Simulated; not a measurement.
# Calculations on LiAu

Part 1: A change

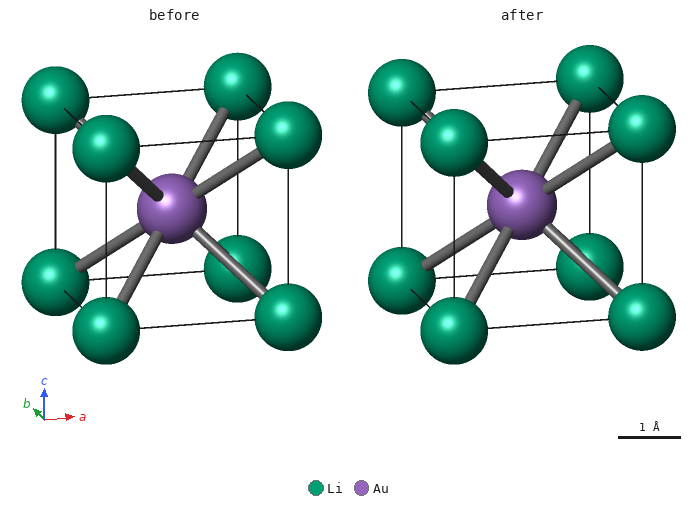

Left: a symmetric starting cell of LiAu. Right: the same structure after one change, at the same scale. A ball-and-stick model of the cell of the calculation, seen slightly off an axis.

Method: DFT PBE, scalar-relativistic, plane waves, PAW. Set-up: plane-wave cutoff 420 eV; k-point mesh 14 × 14 × 14; occupations gaussian; smearing width 0.1 eV; no spin polarisation.

Which change leads from the left to the right?

All lengths are scaled by +3.2 % (volume +9.8 %), the atoms keeping their fractional coordinates. No relaxation follows. The starting cell wasn't computed here and needn't be at equilibrium, so the pressure needn't be due to the change alone.

What does the change do?

The pressure is −2.7 GPa (not all of it need come from the change, since the unchanged cell can be under pressure at this level too). All forces vanish by symmetry. Some distances before and after: Au–Li 2.671 → 2.755 Å. The space group stays Pm-3m (No. 221).

Part 2: A change

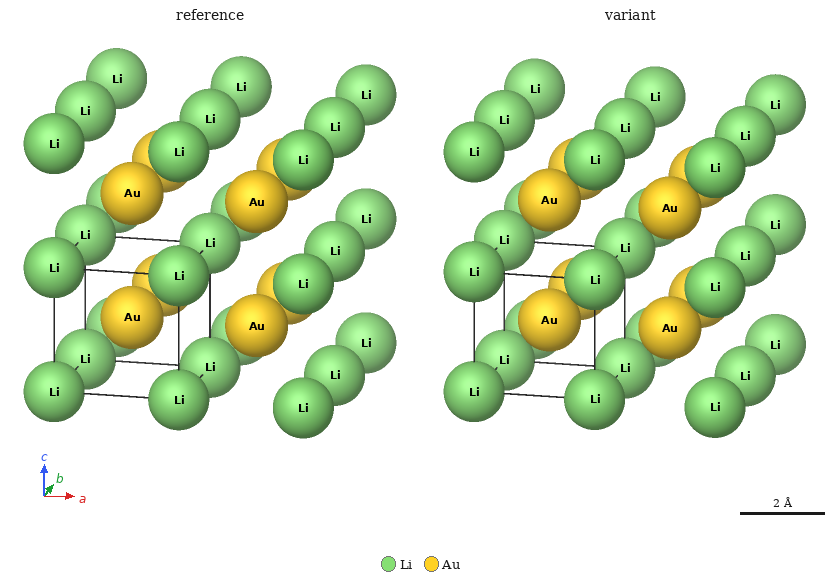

Left: a symmetric starting cell of LiAu. Right: the same structure after one change, at the same scale. The picture is a spheres-only view of the cell of the calculation, repeated 2 × 2 × 2 with one cell outlined, seen slightly off an axis.

Computed with DFT PBEsol, scalar-relativistic, plane waves, PAW. Settings: plane-wave cutoff 420 eV; k-point mesh 14 × 14 × 14; occupations gaussian; smearing width 0.1 eV; no spin polarisation.

**What was changed?**

All lengths are scaled by −3.3 % (volume −9.7 %), the atoms keeping their fractional coordinates. No relaxation follows. The starting cell wasn't computed here and needn't be at equilibrium, so the pressure needn't be due to the change alone.

**What does the change do?**

The pressure is 6.3 GPa (not all of it need come from the change, since the unchanged cell can be under pressure at this level too). All forces vanish by symmetry. Among the bonded contacts that change: Au–Li 2.671 → 2.582 Å. The space group stays Pm-3m (No. 221).

Part 3: Distortion

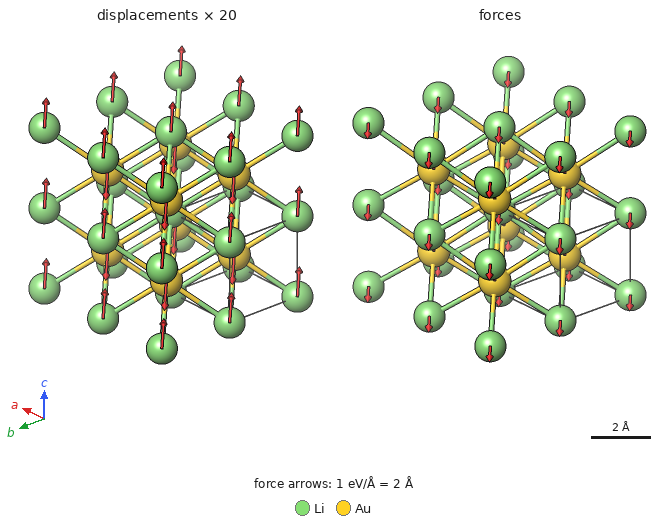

Left: a symmetric starting cell of LiAu, with red arrows for the displacements applied to it (without the part that the change of the cell carries along). Right: the displaced structure with the computed forces. Besides, the cell is strained by +0.5 % along [1 −1 1] and +3.5 % across it (volume +7.7 %). A ball-and-stick model of the cell of the calculation, repeated 2 × 2 × 2 with one cell outlined, seen from a free direction.

Level of theory: DFT PBE, scalar-relativistic, plane waves, PAW. Settings: plane-wave cutoff 420 eV; k-point mesh 12 × 12 × 12; occupations gaussian; smearing width 0.1 eV; no spin polarisation.

Q: Describe the distortion and the response.

A: Atoms are displaced by 0.06 Å relative to the cell: Au 0.06 Å along [−1 1 −1], Li 0.06 Å along [1 −1 1]. No relaxation follows. The starting cell wasn't computed here and needn't be at equilibrium, so the pressure needn't be due to the change alone. Some distances before and after: Au–Li 2.671 → 2.564 to 2.805 Å. The space group (tolerance 0.01 Å) goes from Pm-3m (No. 221) to R3m (No. 160). The pressure is −1.6 GPa (not all of it need come from the change, since the unchanged cell can be under pressure at this level too). The principal stresses (compression positive) are 0.3 GPa along [1 −1 1] and −2.6 GPa across it. The largest forces, 0.33 eV/Å, act on Li and Au; on the Au atom it points along [1 −1 1]. The forces point straight back along the displacements (cosine −1.00).

Part 4: Distortion

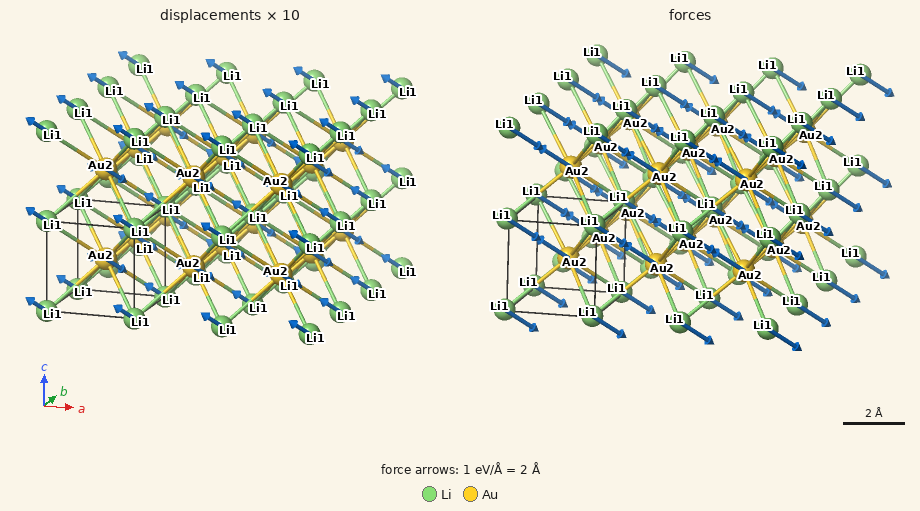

Left: a symmetric starting cell of LiAu, with blue arrows for the displacements applied to it (without the part that the change of the cell carries along). Right: the displaced structure with the computed forces. Besides, the cell is strained by −3.2 % along [1 1 −1] and +2.8 % across it (volume +2.3 %). A ball-and-stick model of the cell of the calculation, repeated 3 × 3 × 2 with one cell outlined, seen slightly off an axis.

Theory: DFT PBE, scalar-relativistic, plane waves, PAW. Settings: plane-wave cutoff 420 eV; k-point mesh 12 × 12 × 12; occupations gaussian; smearing width 0.1 eV; no spin polarisation.

Question: Where do the forces point?

Answer: Atoms are displaced by 0.10 Å relative to the cell: Au2 0.10 Å along [1 1 −1], Li1 0.10 Å along [−1 −1 1]. No relaxation follows. The starting cell wasn't computed here and needn't be at equilibrium, so the pressure needn't be due to the change alone. The pressure is 2.1 GPa (not all of it need come from the change, since the unchanged cell can be under pressure at this level too). The principal stresses (compression positive) are 7.3 GPa along [1 1 −1] and −0.6 GPa across it. The largest forces, 0.77 eV/Å, act on Li1 and Au2; on Au2 it points along [−1 −1 1]. The forces point straight back along the displacements (cosine −1.00). Among the bonded contacts that change: Au–Li 2.671 → 2.392 to 2.795 Å. The space group (tolerance 0.01 Å) goes from Pm-3m (No. 221) to R3m (No. 160).

Wall times with 2 atoms in the input: PBEsol single point, 8 s; PBE single point (3 runs), 11 to 18 s each. They ran on one thread (processor not recorded). Launch command: `dft run input.yaml --threads 1 --pin off --max-ram 1331MiB --backend cpu --events-out ev --progress --plain --runs-dir out`. This isn't a like-for-like benchmark. The program was a development build.
